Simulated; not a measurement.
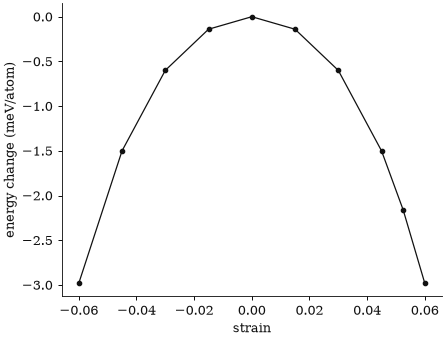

Plotted: energy change against strain.

Calculation: homogeneous strain of a crystal along one Voigt pattern with engineering shear, fractional coordinates fixed, by plane-wave density functional theory with PAW datasets, free energies less that of the undisturbed cell, pressure positive in compression; scalar-relativistic. Level: LDA, no spin polarisation.

### For which of these solids was it computed?
A. K, Cmcm (No. 63), 77.1 Å³/atom, strain pattern [0, 1, 0, 0, 0, 0]
B. H, P4/mmm (No. 123), 6.9 Å³/atom, strain pattern [0, 0, 0, 1, 0, 0]
C. Mg, P6/mmm (No. 191), 24.5 Å³/atom, strain pattern [0, 0, 0, 0, 1, 0]

C, Mg: energy change from −2.98 meV/atom to 0.00 meV/atom. The others give: K, energy change from −4.73 meV/atom to 5.58 meV/atom; H, energy change from 0.00 meV/atom to 0.01 meV/atom.

For H, limits of the calculation: reference crystal is not relaxed.

For K, limits of the calculation: reference crystal is not relaxed.

For Mg, limits of the calculation: reference crystal is not relaxed.

Run times: 22 of the runs behind this (LDA single point) took 0.56 to 9.3 s of wall time each (median 6.7 s), on one thread (processor not recorded). Launch command: `dft run input.yaml --threads 1 --pin off --max-ram 1228MiB --backend cpu --events-out ev --progress --plain --runs-dir out`. The program was a development build.
